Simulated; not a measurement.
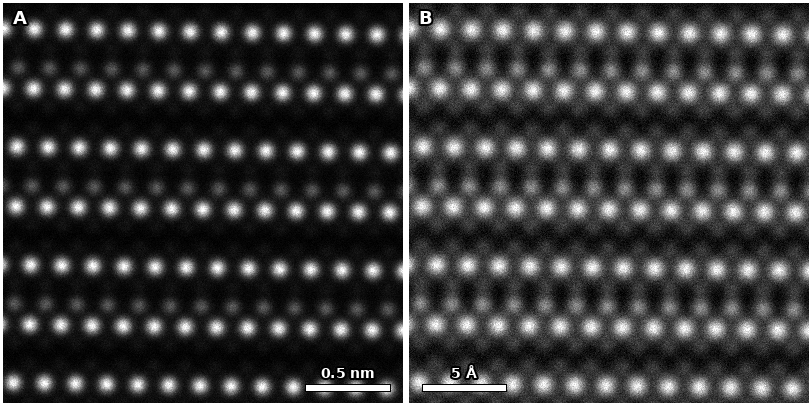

Two simulated images of the same area of Th2Si3Rh (Imm2, No. 44) along [210], with a probe of 0.76 Å. One is incoherent Z contrast (Z^1.6 per atom), the other the projected potential of neutral atoms blurred by the probe (iDPC-like, thin sample). Brightness is counted from the darkest point of the image. Shot noise was added. Atomic positions: the end point of a relaxation at fixed volume with DFT PBE, scalar-relativistic, plane waves, PAW.

Q: Which panel is which, and how can one tell?

A is the Z-contrast image and B the potential image. The columns of 1 Si per repeat reach about 6 % of the brightest peak (1 Th) in A but about 22 % in B, mainly since the potential grows much more slowly with atomic number. The Si columns show clearly in B alone.

The PBE fixed-volume relaxation behind this (6 atoms in its input) took 13 s of wall time on 8 threads of Arm Neoverse V1. The host was shared with other jobs. The program was a development build.
